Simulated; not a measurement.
# Geometry relaxation, with input and output: Mo (part 1 of 2)

- system: Mo (Immm, 4 atoms in the cell)
- method: DFT PBE, scalar-relativistic, plane waves, PAW, no spin polarisation

The structure derives from a Materials Project entry. It belongs to a series of runs on one base structure; here: film's bulk on the substrate's plane, third vector and atoms relaxed. Figures and captions count atoms from 1; the log counts them from 0 in places.

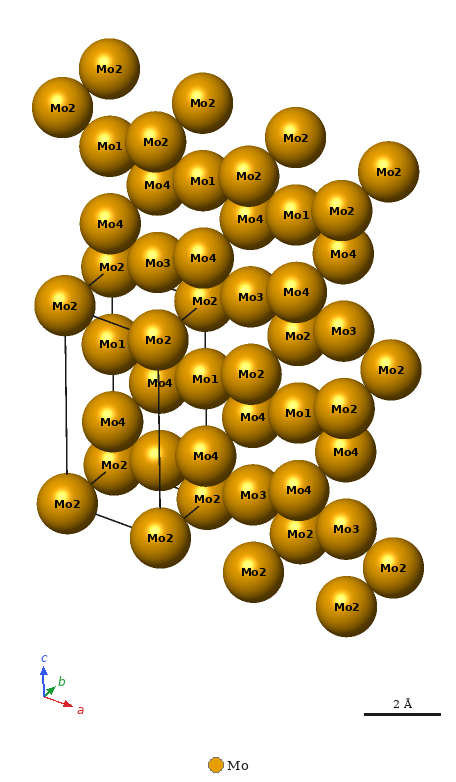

The starting structure (spheres-only view of the reduced cell, repeated 3 × 1 × 2, seen slightly off an axis; atoms are numbered from 1 in the order of the input).

The input
```yaml
crystal:
  lattice:
    - [6.6994692726, 0.0, 0.0]
    - [-3.3497346363, 5.801910582, 0.0]
    - [-1.6748673182, 1.4504776455, 1.6066925372]
  atoms:
    - { symbol: Mo, position: [0.25, 0.5, 0.0] }
    - { symbol: Mo, position: [0.0, 0.0, 0.0] }
    - { symbol: Mo, position: [0.75, 0.5, 0.0] }
    - { symbol: Mo, position: [0.5, 0.0, 0.0] }
basis:
  ecutwfc: 420
kpoints:
  mp_grid: { grid: [6, 6, 21] }
hamiltonian:
  xc: pbe
scf:
  occupations: { method: gaussian, width: 0.1 }
output:
  forces: true
  stress: true
  eigenvalues: true
  write_density: true
  write_potential: true
  elf: true
  volumetric_format: npy
relax:
  adjacent_minimum: "off"
  f_tol: 0.01
  max_steps: 50
  cell: { fix: [a, b, gamma], stress_tol: 0.1 }
```

Hardware: 8 threads of AMD EPYC (Zen 3), 189 GiB of memory available, shared host.

Command:
```bash
dft run input.yaml --threads 8 --pin off --max-ram 20480MiB --backend cpu --events-out ev --progress --plain --runs-dir out
```

The program's output
```
Engine: dft, x86_64-unknown-linux-gnu
Pseudopotentials: kind: paw
Pseudopotential: Mo, paw, valence charge 14, recommended cutoff 420 eV (normal), Mo.paw
Functional definition: PBE
  parameter kappa = 0.804
  parameter beta = 0.06672455060314922
  exchange = pbe_x(kappa = kappa, mu = beta*pi^2/3)
  correlation = pbe_c(beta = beta)
Crystal: 4 atoms, lattice volume = 62.452 Å³
Basis set: ecut = 420 eV, 1215 PW (Γ), exchange–correlation on 90×90×40 points (8 copies of the dense FFT grid, shifted against one another)
Bands: 34, of which v1, the nominal top of the filled ones, is band 28 counted from 1 (27 counted from 0)
Symmetry: 8 space group operations
Space group: Immm (ITA 71), of the structure as read, at distance tolerance 4.0e-5 Å
k-points: 380 of 756
Non-local potential: Mo, projectors of the file, l = 0: 3, l = 1: 2, l = 2: 2, l = 3: 1
PAW form: soft (Blöchl's): semilocal exchange-correlation on the pseudo side does not see the compensation charge
PAW one-centre angular grid: Mo, 590 points (default); XC on 64 Gauss nodes
Initial density: superposition of atomic densities (neutral atoms: chi_scale 0, normalization atom), corrected by the library's trained network
Initial wavefunctions: pseudopotential atomic-orbital guess
Functional: x = pbe(κ = 0.804, μ = 0.2195149727645171), c = pbe(β = 0.06672455060314922)
SCF iter   1: F=—  HF=-19823.458586 eV  |F-HF|=—  |Δ(HF+E_count)|=         —  Δρ=3.00e-3  dr2=2.38e-3  ethr=1.77e-3  ⟨swp⟩=4.9  Hψ=46602  notcnv=0
preconditioner: auto → Kerker (q_TF=auto, 2.679 Å⁻¹)  [metal: Δε(μ)=0.002 eV  Ē_g=4.223 eV  σ=0.100 eV  W_gap=0.01  n_scr=16 (ndim 8)  ℏωp=23.0 eV  f_vac=0.000  D(μ)=3.42/eV (n_scr^D=36)]
SCF iter   2: F=—  HF=-19823.459146 eV  |F-HF|=—  |Δ(HF+E_count)|=   5.60e-4  Δρ=1.67e-3  dr2=7.44e-4  ethr=4.25e-6  ⟨swp⟩=2.6  Hψ=25380  notcnv=0  defer=1
SCF iter   3: F=—  HF=-19823.459189 eV  |F-HF|=—  |Δ(HF+E_count)|=   4.31e-5  Δρ=1.77e-4  dr2=9.06e-6  ethr=1.33e-6  ⟨swp⟩=2.3  Hψ=19057  notcnv=0  defer=1
SCF iter   4: F=—  HF=-19823.459184 eV  |F-HF|=—  |Δ(HF+E_count)|=   5.72e-6  Δρ=3.08e-5  dr2=3.32e-7  ethr=1.62e-8  ⟨swp⟩=2.2  Hψ=21339  notcnv=0  defer=1
iter 5 did not close the SCF: its close was put off for the readings that it lacked (scf_convergence_deferred on its scf_iter line)
SCF iter   5: F=-19823.459184 eV  HF=-19823.459184 eV  |F-HF|=1.14e-9  |Δ(HF+E_count)|=   1.97e-8  Δρ=9.11e-6  dr2=2.85e-8  ethr=5.92e-10  ⟨swp⟩=2.7  Hψ=22175  notcnv=0  defer=1
SCF iter   6: F=-19823.459184 eV  HF=-19823.459184 eV  |F-HF|=0.00e0  |Δ(HF+E_count)|=   2.30e-9  Δρ=1.62e-6  dr2=9.62e-10  ethr=5.09e-11  ⟨swp⟩=7.0  Hψ=67338  notcnv=0
SCF 1 converged in 6 iterations: F = -19823.459184 eV  dr2 = 9.62e-10
  greatest PAW one-centre occupation: 0.998 electrons in one spin orbital (limit 2), on the Mo atom at site 3 (counted from 0), in its partial waves of l = 0
relax step   1: F+E_penalty+E_count = -19823.45918361 eV  Δ(F+E_penalty+E_count) = +0.000e0 eV  max|allowed force component| = 5.049e-29 eV/Å  Δτ_max = 0.0000 Å  P = +4.995 GPa  Ω = 62.452 Å³  fix = [a, b, gamma]  reactions: a -10.202, b +26.928 GPa; gamma -15.542 GPa/rad  (6 SCF iters, dr2 threshold 1.00e-7 eV, accepted)
Crystal: 4 atoms, lattice volume = 61.597 Å³
Basis set: ecut = 420 eV, 1209 PW (Γ), exchange–correlation on 90×90×40 points (8 copies of the dense FFT grid, shifted against one another)
Initial density: handed on by an earlier stage of this run
Initial wavefunctions: those handed on with the density
iter 1 solved again at ethr=1.49e-6 eV; its pass at ethr=3.10e-3 eV (dr2=8.35e-4 eV) is discarded
SCF iter   1: F=—  HF=-19823.453682 eV  |F-HF|=—  |Δ(HF+E_count)|=         —  Δρ=1.96e-3  dr2=8.29e-4  ethr=1.49e-6  ⟨swp⟩=2.2  Hψ=72143  notcnv=0
preconditioner: auto → Kerker (q_TF=auto, 2.685 Å⁻¹)  [metal: Δε(μ)=0.005 eV  Ē_g=4.290 eV  σ=0.100 eV  W_gap=0.03  n_scr=14 (ndim 8)  ℏωp=23.2 eV  f_vac=0.000  D(μ)=3.15/eV (n_scr^D=32)]
SCF iter   2: F=—  HF=-19823.453728 eV  |F-HF|=—  |Δ(HF+E_count)|=   4.67e-5  Δρ=1.15e-3  dr2=3.13e-4  ethr=1.48e-6  ⟨swp⟩=1.0  Hψ=12920  notcnv=0
SCF iter   3: F=—  HF=-19823.453756 eV  |F-HF|=—  |Δ(HF+E_count)|=   2.74e-5  Δρ=9.53e-5  dr2=2.49e-6  ethr=5.59e-7  ⟨swp⟩=1.0  Hψ=12924  notcnv=0
iter 4 did not close the SCF: its close was put off for the readings that it lacked (scf_convergence_deferred on its scf_iter line)
SCF iter   4: F=-19823.453757 eV  HF=-19823.453757 eV  |F-HF|=4.80e-9  |Δ(HF+E_count)|=   8.70e-7  Δρ=1.48e-5  dr2=5.16e-8  ethr=4.45e-9  ⟨swp⟩=2.9  Hψ=24072  notcnv=0
iter 5 did not close the SCF: its close was put off for the readings that it lacked (scf_convergence_deferred on its scf_iter line)
SCF iter   5: F=-19823.453757 eV  HF=-19823.453757 eV  |F-HF|=4.58e-10  |Δ(HF+E_count)|=   9.32e-9  Δρ=2.41e-6  dr2=2.55e-9  ethr=9.21e-11  ⟨swp⟩=2.5  Hψ=21230  notcnv=0
SCF iter   6: F=-19823.453757 eV  HF=-19823.453757 eV  |F-HF|=2.18e-11  |Δ(HF+E_count)|=  1.16e-10  Δρ=5.46e-7  dr2=1.24e-10  ethr=4.56e-12  ⟨swp⟩=4.3  Hψ=69380  notcnv=0
the search or the solves at the SCF's close seem to have found levels that the self-consistency loop had missed (the run counts 8). By its estimate they hold under 1e-12 electrons; where the run keeps them, the occupations were computed again with them
SCF 2 converged in 6 iterations: F = -19823.453757 eV  dr2 = 1.24e-10
relax step   2: F+E_penalty+E_count = -19823.45375655 eV  Δ(F+E_penalty+E_count) = +5.427e-3 eV  max|allowed force component| = 1.972e-29 eV/Å  Δτ_max = 0.0000 Å  P = +8.757 GPa  Ω = 61.597 Å³  energy of the carried Pulay correction = +2.592e-4 eV  fix = [a, b, gamma]  (6 SCF iters, dr2 threshold 4.00e-7 eV, rejected (line search))
Crystal: 4 atoms, lattice volume = 62.192 Å³
iter 1 solved again at ethr=7.92e-7 eV; its pass at ethr=3.10e-3 eV (dr2=4.44e-4 eV) is discarded
SCF iter   1: F=—  HF=-19823.460709 eV  |F-HF|=—  |Δ(HF+E_count)|=         —  Δρ=1.36e-3  dr2=4.06e-4  ethr=7.92e-7  ⟨swp⟩=2.8  Hψ=72575  notcnv=0
preconditioner: auto → Kerker (q_TF=auto, 2.681 Å⁻¹)  [metal: Δε(μ)=0.003 eV  Ē_g=4.243 eV  σ=0.100 eV  W_gap=0.02  n_scr=14 (ndim 8)  ℏωp=23.1 eV  f_vac=0.000  D(μ)=3.35/eV (n_scr^D=34)]
SCF iter   2: F=—  HF=-19823.460732 eV  |F-HF|=—  |Δ(HF+E_count)|=   2.37e-5  Δρ=8.00e-4  dr2=1.52e-4  ethr=7.24e-7  ⟨swp⟩=1.0  Hψ=12920  notcnv=0
SCF iter   3: F=—  HF=-19823.460746 eV  |F-HF|=—  |Δ(HF+E_count)|=   1.35e-5  Δρ=6.65e-5  dr2=1.31e-6  ethr=2.71e-7  ⟨swp⟩=1.0  Hψ=12920  notcnv=0
SCF iter   4: F=—  HF=-19823.460747 eV  |F-HF|=—  |Δ(HF+E_count)|=   9.09e-7  Δρ=1.12e-5  dr2=3.82e-8  ethr=2.33e-9  ⟨swp⟩=2.4  Hψ=20087  notcnv=0
SCF iter   5: F=—  HF=-19823.460747 eV  |F-HF|=—  |Δ(HF+E_count)|=   2.64e-9  Δρ=1.98e-6  dr2=1.70e-9  ethr=6.83e-11  ⟨swp⟩=2.0  Hψ=17340  notcnv=0
SCF iter   6: F=-19823.460747 eV  HF=-19823.460747 eV  |F-HF|=3.27e-11  |Δ(HF+E_count)|=  1.35e-10  Δρ=4.08e-7  dr2=8.48e-11  ethr=1.00e-12  ⟨swp⟩=6.2  Hψ=61365  notcnv=0
the search or the solves at the SCF's close seem to have found levels that the self-consistency loop had missed (the run counts 2). By its estimate they hold under 1e-12 electrons; where the run keeps them, the occupations were computed again with them
SCF 3 converged in 6 iterations: F = -19823.460747 eV  dr2 = 8.48e-11
relax step   3: F+E_penalty+E_count = -19823.46074671 eV  Δ(F+E_penalty+E_count) = -1.563e-3 eV  max|allowed force component| = 7.100e-29 eV/Å  Δτ_max = 0.0000 Å  P = +6.106 GPa  Ω = 62.192 Å³  energy of the carried Pulay correction = +7.844e-5 eV  fix = [a, b, gamma]  reactions: a -9.618, b +28.007 GPa; gamma -16.147 GPa/rad  (6 SCF iters, accepted)
Initial wavefunctions: pseudopotential atomic-orbital guess (no wavefunctions were taken with the density)
iter 1 solved again at ethr=5.76e-9 eV; its pass at ethr=3.10e-3 eV (dr2=3.22e-6 eV) is discarded
SCF iter   1: F=—  HF=-19823.460666 eV  |F-HF|=—  |Δ(HF+E_count)|=         —  Δρ=1.27e-5  dr2=1.42e-8  ethr=5.76e-9  ⟨swp⟩=3.8  Hψ=85407  notcnv=0
preconditioner: auto → Kerker (q_TF=auto, 2.681 Å⁻¹)  [metal: Δε(μ)=0.003 eV  Ē_g=4.243 eV  σ=0.100 eV  W_gap=0.01  n_scr=14 (ndim 8)  ℏωp=23.1 eV  f_vac=0.000  D(μ)=3.35/eV (n_scr^D=34)]
SCF iter   2: F=—  HF=-19823.460667 eV  |F-HF|=—  |Δ(HF+E_count)|=   2.43e-7  Δρ=6.70e-6  dr2=3.80e-9  ethr=2.53e-11  ⟨swp⟩=2.1  Hψ=21394  notcnv=0
iter 3 did not close the SCF: its close was put off for the readings that it lacked (scf_convergence_deferred on its scf_iter line)
SCF iter   3: F=-19823.460667 eV  HF=-19823.460667 eV  |F-HF|=1.46e-11  |Δ(HF+E_count)|=   2.56e-9  Δρ=3.58e-7  dr2=2.48e-11  ethr=6.78e-12  ⟨swp⟩=2.1  Hψ=22711  notcnv=0
iter 4 did not close the SCF: its close was put off for the readings that it lacked (scf_convergence_deferred on its scf_iter line)
SCF iter   4: F=-19823.460667 eV  HF=-19823.460667 eV  |F-HF|=7.28e-12  |Δ(HF+E_count)|=  7.28e-12  Δρ=6.24e-8  dr2=1.68e-12  ethr=1.00e-12  ⟨swp⟩=1.0  Hψ=12920  notcnv=0
iter 5 did not close the SCF: its close was put off for the readings that it lacked (scf_convergence_deferred on its scf_iter line)
SCF iter   5: F=-19823.460667 eV  HF=-19823.460667 eV  |F-HF|=3.64e-12  |Δ(HF+E_count)|=  3.64e-12  Δρ=1.99e-8  dr2=1.84e-13  ethr=1.00e-12  ⟨swp⟩=1.0  Hψ=12920  notcnv=0
iter 6 did not close the SCF: its close was put off for the readings that it lacked (scf_convergence_deferred on its scf_iter line)
SCF iter   6: F=-19823.460667 eV  HF=-19823.460667 eV  |F-HF|=7.28e-12  |Δ(HF+E_count)|=  3.64e-12  Δρ=3.32e-9  dr2=5.90e-15  ethr=1.00e-12  ⟨swp⟩=1.0  Hψ=12920  notcnv=0
SCF iter   7: F=-19823.460667 eV  HF=-19823.460667 eV  |F-HF|=7.28e-12  |Δ(HF+E_count)|=  7.28e-12  Δρ=6.33e-10  dr2=2.00e-16  ethr=1.00e-12  ⟨swp⟩=2.0  Hψ=34562  notcnv=0
SCF 4 converged in 7 iterations: F = -19823.460667 eV  dr2 = 2.00e-16
relax step   4: F+E_penalty+E_count = -19823.46066674 eV  Δ(F+E_penalty+E_count) = +7.997e-5 eV  max|allowed force component| = 9.664e-29 eV/Å  Δτ_max = 0.0000 Å  P = +6.107 GPa  Ω = 62.192 Å³  fix = [a, b, gamma]  reactions: a -9.617, b +28.008 GPa; gamma -16.147 GPa/rad  stress off target by 8.43e-2 GPa on what of the cell is left free  SCF on the basis re-selected at this cell (its energy is not comparable with the rows above)  (7 SCF iters)
```

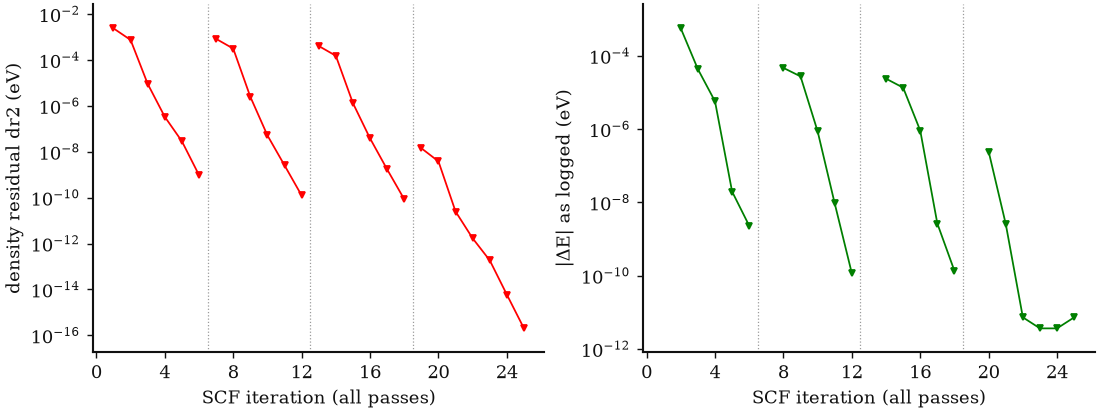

Convergence of the self-consistent field: density residual dr2 and size of the energy change against the SCF iteration. The dotted lines part the SCF passes of the relaxation: geometry steps, rejected trials and re-solves on a re-selected basis. The passes take 6, 6, 6 and 7 iterations.

Timing: the PBE cell relaxation behind this (4 atoms in its input) needed 53 s on 8 threads of AMD EPYC (Zen 3). The machine was shared with other jobs. The program was a development build.
